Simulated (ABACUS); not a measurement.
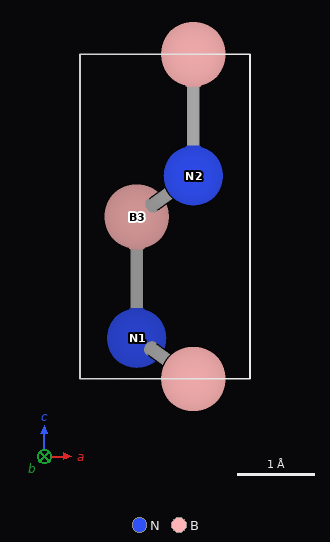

Figure 1. The structure as given in the input (ball-and-stick view of the cell of the calculation, along the b axis; atoms are numbered from 1 in the order of the input). Near neighbours in the crystal (not all of them lie inside the picture): N has 4 B at 1.57 to 1.58 Å; B has 4 N at 1.57 to 1.58 Å.

## Run report: BN, geometry relaxation (part 1 of 4)

BN (4 atoms in the cell), computed with Kohn-Sham DFT of a periodic cell, PBE, unnamed-code NC PBE, no spin polarisation (ABACUS 3.10.1).

The structure derives from a Materials Project entry.

Input
```
INPUT_PARAMETERS
suffix              BN
calculation         cell-relax
basis_type          lcao
pseudo_dir          ./
orbital_dir         ./
symmetry            1
dft_functional      pbe
ecutwfc             100
pseudo_rcut         10
nspin               1
nbands              12
ks_solver           genelpa
smearing_method     fd
smearing_sigma      0.00367493
scf_thr             1e-07
scf_nmax            100
mixing_type         broyden
mixing_beta         0.7
cal_force           1
cal_stress          1
out_mul             1
relax_nmax          60
force_thr_ev        0.01
relax_method        cg
out_stru            1
stress_thr          0.2
```

File STRU
```
ATOMIC_SPECIES
N 14.0070 N.upf
B 10.8100 B.upf

NUMERICAL_ORBITAL
N_confined-atom_6au_2s2p1d.orb
B_confined-atom_7au_2s2p1d.orb

LATTICE_CONSTANT
4.8262463860

LATTICE_VECTORS
1.0000000000 0.0000000000 0.0000000000
-0.5000000000 0.8660254038 0.0000000000
0.0000000000 0.0000000000 1.6550332659

ATOMIC_POSITIONS
Cartesian

N
0.0
2
-0.0000000001 0.5773502692 0.2073359474 1 1 1
0.5000000000 0.2886751346 1.0348525804 1 1 1

B
0.0
2
-0.0000000001 0.5773502692 0.8270598438 1 1 1
0.5000000000 0.2886751346 1.6545764768 1 1 1
```

File KPT
```
K_POINTS
0
Gamma
11 11 6 0 0 0
```

Launch command:
```bash
OMP_NUM_THREADS=1 mpirun -np 4 abacus > log
```

What the program printed
```
ABACUS v3.10.1

               Atomic-orbital Based Ab-initio Computation at UStc

 ------------------------------------------------------------------------------------

 READING GENERAL INFORMATION
                           global_out_dir = OUT.BN/
                           global_in_card = INPUT
                               pseudo_dir = ./
                              orbital_dir = ./
                                    DSIZE = 4
                                    GSIZE = 1

 READING UNITCELL INFORMATION
                                    ntype = 2
                  lattice constant (Bohr) = 4.82625
              lattice constant (Angstrom) = 2.55394

 READING ATOM TYPE 1
                               atom label = N
                      L=0, number of zeta = 2
                      L=1, number of zeta = 2
                      L=2, number of zeta = 1
             number of atom for this type = 2

 READING ATOM TYPE 2
                               atom label = B
                      L=0, number of zeta = 2
                      L=1, number of zeta = 2
                      L=2, number of zeta = 1
             number of atom for this type = 2

                        TOTAL ATOM NUMBER = 4
CARTESIAN COORDINATES ( UNIT =       4.826246386000 Bohr ).
    atom                   x                   y                   z     mag                  vx                  vy                  vz
tauc_N1           -0.0000000001        0.5773502692        0.2073359474  0.0000        0.0000000000        0.0000000000        0.0000000000
tauc_N2            0.5000000000        0.2886751346        1.0348525804  0.0000        0.0000000000        0.0000000000        0.0000000000
tauc_B1           -0.0000000001        0.5773502692        0.8270598438  0.0000        0.0000000000        0.0000000000        0.0000000000
tauc_B2            0.5000000000        0.2886751346        1.6545764768  0.0000        0.0000000000        0.0000000000        0.0000000000

                          Volume (Bohr^3) = 161.126
                             Volume (A^3) = 23.8764

 Lattice vectors: (Cartesian coordinate: in unit of a_0)
                   +1                  +0                  +0
                 -0.5           +0.866025                  +0
                   +0                  +0            +1.65503
 Reciprocal vectors: (Cartesian coordinate: in unit of 2 pi/a_0)
                   +1            +0.57735                  -0
                   -0             +1.1547                  -0
                   +0                  -0           +0.604217
 The esolver type has been set to : ksdft_lcao

                PAO radial cut off (Bohr) = 10

 Read in pseudopotential file is N.upf
                     pseudopotential type = NC
          exchange-correlation functional = PBE
                 nonlocal core correction = 1
                        valence electrons = 5
                                     lmax = 1
                           number of zeta = 2
                     number of projectors = 4
                           L of projector = 0
                           L of projector = 0
                           L of projector = 1
                           L of projector = 1
                PAO radial cut off (Bohr) = 10

 Read in pseudopotential file is B.upf
                     pseudopotential type = NC
          exchange-correlation functional = PBE
                 nonlocal core correction = 1
                        valence electrons = 3
                                     lmax = 1
                           number of zeta = 2
                     number of projectors = 4
                           L of projector = 0
                           L of projector = 0
                           L of projector = 1
                           L of projector = 1
     initial pseudo atomic orbital number = 16

 SETUP THE ELECTRONS NUMBER
             electron number of element N = 5
       total electron number of element N = 10
             electron number of element B = 3
       total electron number of element B = 6
            AUTOSET number of electrons:  = 16
                           occupied bands = 8
                                   NLOCAL = 52
                                   NBANDS = 12
                                   NBANDS = 12
                                   NLOCAL = 52

 SETUP THE PLANE WAVE BASIS
 energy cutoff for charge/potential (unit:Ry) = 400
            fft grid for charge/potential = [ 32, 32, 54 ]
                        fft grid division = [ 4, 4, 2 ]
        big fft grid for charge/potential = [ 8, 8, 27 ]
                                     nbxx = 448
                                     nrxx = 14336

 SETUP PLANE WAVES FOR CHARGE/POTENTIAL
                    number of plane waves = 21795
                         number of sticks = 649

 PARALLEL PW FOR CHARGE/POTENTIAL
     PROC   COLUMNS(POT)             PW
        1            162           5448
        2            162           5450
        3            163           5451
        4            162           5446
 --------------- sum -------------------
        4            649          21795
                            number of |g| = 986
                                  max |g| = 235.619
                                  min |g| = 0

----------- Double Check Mixing Parameters Begin ------------
mixing_type: broyden
mixing_beta: 0.7
mixing_gg0: 1
mixing_gg0_min: 0.1
mixing_ndim: 8
----------- Double Check Mixing Parameters End ------------

 LATTICE VECTORS: (CARTESIAN COORDINATE: IN UNIT OF A0)
                   +1                  +0                  +0
                 -0.5           +0.866025                  +0
                   +0                  +0            +1.65503
                       right hand lattice = 1
                                   NORM_A = 1
                                   NORM_B = 1
                                   NORM_C = 1.65503
                           ALPHA (DEGREE) = 90
                           BETA  (DEGREE) = 90
                           GAMMA (DEGREE) = 120

 The lattice vectors have been changed (STRU_SIMPLE.cif)

(for optimal symmetric configuration:)
                             BRAVAIS TYPE = 4
                     BRAVAIS LATTICE NAME = 04. Hexagonal cell
                                    ibrav = 4
                                    IBRAV = 4
                                  BRAVAIS = HEXAGONAL CELL
                       LATTICE CONSTANT A = 1
                                C/A RATIO = 1.65503
Original cell was already a primitive cell.
                        ROTATION MATRICES = 24
              PURE POINT GROUP OPERATIONS = 6
                   SPACE GROUP OPERATIONS = 12
                                       C2 = 0
                                       C3 = 2
                                       C4 = 0
                                       C6 = 0
                                       S1 = 3
                                       S3 = 0
                                       S4 = 0
                                       S6 = 0
                              POINT GROUP = C_3v
                                       C2 = 1
                                       C3 = 2
                                       C4 = 0
                                       C6 = 2
                                       S1 = 6
                                       S3 = 0
                                       S4 = 0
                                       S6 = 0
               POINT GROUP IN SPACE GROUP = C_6v

 SETUP K-POINTS
                                    nspin = 1
                   Input type of k points = Monkhorst-Pack(Gamma)
                                   nkstot = 726
                       right hand lattice = 1
(for reciprocal lattice: )
                             BRAVAIS TYPE = 4
                     BRAVAIS LATTICE NAME = 04. Hexagonal cell
                                    ibrav = 4
                       right hand lattice = 1
(for k-lattice: )
                             BRAVAIS TYPE = 4
                     BRAVAIS LATTICE NAME = 04. Hexagonal cell
                                    ibrav = 4
                       right hand lattice = 1
                        ROTATION MATRICES = 24
                               nkstot_ibz = 64
K-POINTS REDUCTION ACCORDING TO SYMMETRY
     IBZ    DIRECT_X    DIRECT_Y    DIRECT_Z  WEIGHT  ibz2bz
       1  0.00000000  0.00000000  0.00000000  0.0014       0
       2 -0.09090909  0.09090909  0.00000000  0.0083       1
       3 -0.18181818  0.18181818  0.00000000  0.0083       2
       4 -0.27272727  0.27272727  0.00000000  0.0083       3
       5 -0.36363636  0.36363636  0.00000000  0.0083       4
       6 -0.45454545  0.45454545  0.00000000  0.0083       5
       7 -0.09090909  0.18181818  0.00000000  0.0083      12
       8 -0.18181818  0.27272727  0.00000000  0.0165      13
       9 -0.27272727  0.36363636  0.00000000  0.0165      14
      10 -0.36363636  0.45454545  0.00000000  0.0165      15
      11  0.45454545  0.45454545  0.00000000  0.0083      16
      12 -0.18181818  0.36363636  0.00000000  0.0083      24
      13 -0.27272727  0.45454545  0.00000000  0.0165      25
      14  0.45454545  0.36363636  0.00000000  0.0165      26
      15  0.45454545  0.27272727  0.00000000  0.0083      36
      16  0.36363636  0.36363636  0.00000000  0.0083      37
      17  0.00000000  0.00000000  0.16666667  0.0028     121
      18 -0.09090909  0.09090909  0.16666667  0.0165     122
      19 -0.18181818  0.18181818  0.16666667  0.0165     123
      20 -0.27272727  0.27272727  0.16666667  0.0165     124
      21 -0.36363636  0.36363636  0.16666667  0.0165     125
      22 -0.45454545  0.45454545  0.16666667  0.0165     126
      23 -0.09090909  0.18181818  0.16666667  0.0165     133
      24 -0.18181818  0.27272727  0.16666667  0.0331     134
      25 -0.27272727  0.36363636  0.16666667  0.0331     135
      26 -0.36363636  0.45454545  0.16666667  0.0331     136
      27  0.45454545  0.45454545  0.16666667  0.0165     137
      28 -0.18181818  0.36363636  0.16666667  0.0165     145
      29 -0.27272727  0.45454545  0.16666667  0.0331     146
      30  0.45454545  0.36363636  0.16666667  0.0331     147
[... 34 further k points ...]

                               nkstot now = 64
[... K-POINTS DIRECT COORDINATES: 64 rows ...]

           k-point number in this process = 64
       minimum distributed K point number = 64
[... stars of the k points ...]

[... K-POINTS CARTESIAN COORDINATES: 64 rows ...]

[... K-POINTS DIRECT COORDINATES: 64 rows ...]

 SETUP PLANE WAVES FOR WAVE FUNCTIONS
     energy cutoff for wavefunc (unit:Ry) = 100
              fft grid for wave functions = [ 32, 32, 54 ]
                    number of plane waves = 3887
                         number of sticks = 199

 PARALLEL PW FOR WAVE FUNCTIONS
     PROC   COLUMNS(POT)             PW
        1             50            972
        2             50            974
        3             50            974
        4             49            967
 --------------- sum -------------------
        4            199           3887

 SET NONLOCAL PSEUDOPOTENTIAL PROJECTORS
 SET NONLOCAL PSEUDOPOTENTIAL PROJECTORS
 max number of nonlocal projetors among all species is 4

 -------------------------------------------
 STEP OF RELAXATION : 1
 -------------------------------------------

 SETUP SEARCHING RADIUS FOR PROGRAM TO SEARCH ADJACENT ATOMS
                  longest orb rcut (Bohr) = 7
   longest nonlocal projector rcut (Bohr) = 1.44
                     search radius (Bohr) = 16.9
              searching radius is (Bohr)) = 16.9
         searching radius unit is (Bohr)) = 4.83
                         PeriodicBoundary = 1
                        Radius(unit:lat0) = 3.5
                                   glayer = [ 6, 6, 4 ]
                             glayer_minus = [ 5, 5, 3 ]

Find the coordinate range of the input atom(unit:lat0).
                                  min_tau = [ -7.5, -4.04, -4.76 ]
                                  max_tau = [ 8, 4.91, 6.62 ]
                                BoxNumber = [ 11, 11, 7 ]

 SETUP EXTENDED REAL SPACE GRID FOR GRID INTEGRATION
                          real space grid = [ 32, 32, 54 ]
                 big cell numbers in grid = [ 8, 8, 27 ]
             meshcell numbers in big cell = [ 4, 4, 2 ]
                        extended fft grid = [ 14, 14, 24 ]
                dimension of extened grid = [ 37, 37, 76 ]
                            UnitCellTotal = 75
              Atom number in sub-FFT-grid = 4
    Local orbitals number in sub-FFT-grid = 52
                                ParaV.nnr = 47002
                                 init_chg = atomic

 LCAO ALGORITHM --------------- ION=   1  ELEC=   1--------------------------------

 Density error is 0.172545920645
----------------------------------------------------------
     Energy           Rydberg                 eV
----------------------------------------------------------
 E_KohnSham     -55.3995249557       -753.7492058909
 E_Harris       -53.3584366645       -725.9787750090
 E_Fermi        1.1182824755         15.2150136402
----------------------------------------------------------

 LCAO ALGORITHM --------------- ION=   1  ELEC=   2--------------------------------

 Density error is 0.084210974399
----------------------------------------------------------
     Energy           Rydberg                 eV
----------------------------------------------------------
 E_KohnSham     -55.4938025446       -755.0319182939
 E_Harris       -56.4582301710       -768.1536293211
 E_Fermi        1.0686692640         14.5399912676
----------------------------------------------------------

 LCAO ALGORITHM --------------- ION=   1  ELEC=   3--------------------------------

 Density error is 0.0192407671726
----------------------------------------------------------
     Energy           Rydberg                 eV
----------------------------------------------------------
 E_KohnSham     -55.5178060984       -755.3585033971
 E_Harris       -55.3888781462       -753.6043486165
 E_Fermi        0.8902936264         12.1130662127
----------------------------------------------------------

 LCAO ALGORITHM --------------- ION=   1  ELEC=   4--------------------------------

 Density error is 0.0020985734548
----------------------------------------------------------
     Energy           Rydberg                 eV
----------------------------------------------------------
 E_KohnSham     -55.5179153165       -755.3599893864
 E_Harris       -55.5247995602       -755.4536543261
 E_Fermi        0.8988865669         12.2299791652
----------------------------------------------------------

 LCAO ALGORITHM --------------- ION=   1  ELEC=   5--------------------------------

 Density error is 0.000224199868165
```

Cost: the PBE cell relaxation behind this (4 atoms in its input) took 27 s of wall time on 4 MPI ranks of Intel Xeon Platinum 8488C (Sapphire Rapids). The host was shared, so the time is rough.
